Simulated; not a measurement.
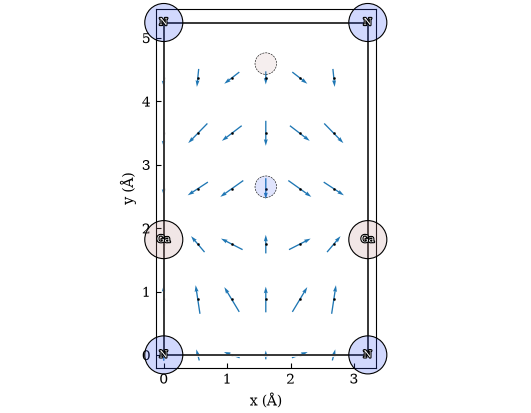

F on a GaN(100) slab cut from the P6_3mc phase, its upper half relaxed before the scan (16 atoms of substrate and one adsorbate in a 2 × 1 cell). F is moved over the surface cell; relaxed at each place: the height of the adsorbate's atoms; substrate rigid; the origin of the map has the adsorbate above N15. Places are given modulo a cell vector. The map is drawn in real space over the plane of the surface. The scan uses a 6 × 6 grid; 24 points were computed and 12 follow by symmetry. Places are given in fractions of the 1 × 1 surface cell. Theory: DFT PBE, scalar-relativistic, plane waves, PAW. Settings: cutoff 420 eV, k-mesh 4×5×1, gaussian smearing 0.05 eV, spin-polarised.

Drawn: dots at the grid points, arrows along the force (downhill), their lengths compressed, labelled circles for the atoms of the top layer and small ones for the second layer, the outline of one cell of the plane.

> The arrows alone are given. Where is the energy lowest?

The arrows converge at about (0.00, 0.44) of the cell vectors (read from the interpolated surface).

The energy map of the same scan:

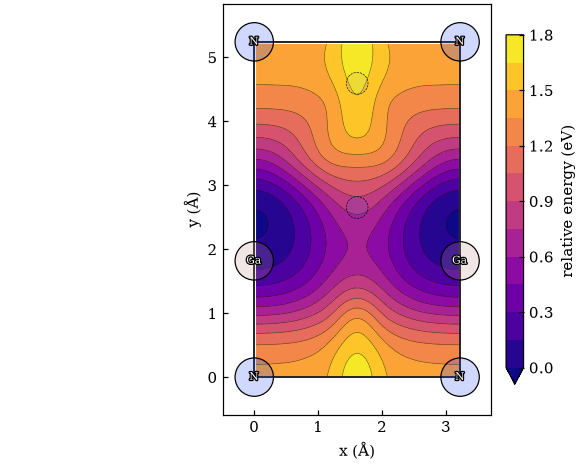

Energies are in eV, from the lowest grid point; between grid points the surface is interpolated.

PAW datasets: the set soft_1.

Time and hardware: the run behind this (17 atoms in its input) took 72 min on 4 threads of Intel Xeon Platinum 8259CL (Skylake/Cascade Lake). Command: `dft run input.yaml --threads 4 --pin off --max-ram 12288MiB --backend cpu --events-out ev --progress --plain --runs-dir out`. The host was shared, so the time is rough. The program was a development build.
